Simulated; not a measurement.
```
Ti O
1.0
     2.97897    0.00000    0.00000
    -1.48949    2.57986    0.00000
     0.00000    0.00000    4.80530
Ti O
2 1
Direct
  0.66667 0.33333 0.26617
  0.33333 0.66667 0.73383
  0.00000 0.00000 0.00000
```

Space group P-3m1; computed without spin polarisation.

Theory: DFT PBE, scalar-relativistic, plane waves, PAW.

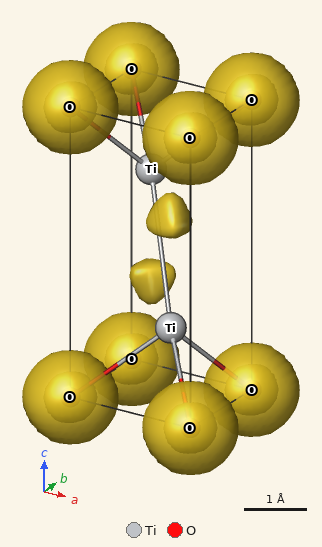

Ti$_{2}$O. Isosurface of the ELF at 0.75 (yellow), seen slightly off an axis. Core shells and regions of very low density are left out. Sticks mark near contacts.

In a PAW calculation such maps are meaningful between the atoms, not at the nuclei.

> Where are the electrons localised?

At this value the surface marks out one region wrapped around O (its valence shell) and two pockets between the atoms, centred on no nucleus (multi-centre or interstitial), counted in one cell of 3 atoms. Regions shared between cells count once. Profiles from the grid: Ti–O (2.14 Å): the ELF peaks at about 0.80 in the valence shell of O, 0.6 Å from its nucleus, and is about 0.10 at the midpoint: no localised pair shows between them. Ti–Ti (2.83 Å): the ELF is about 0.30 at the midpoint: no localised pair shows between them.

A run of the PBE single point behind this (3 atoms in its input) took 64 s of wall time on one thread of AMD EPYC 7R43 (Zen 3), with a peak memory of 0.76 GiB. Launch command: `dft run input.yaml --threads 1 --pin off --max-ram 2560MiB --backend cpu --events-out ev --progress --plain --runs-dir out`. The host was shared with other jobs. The program was a development build.
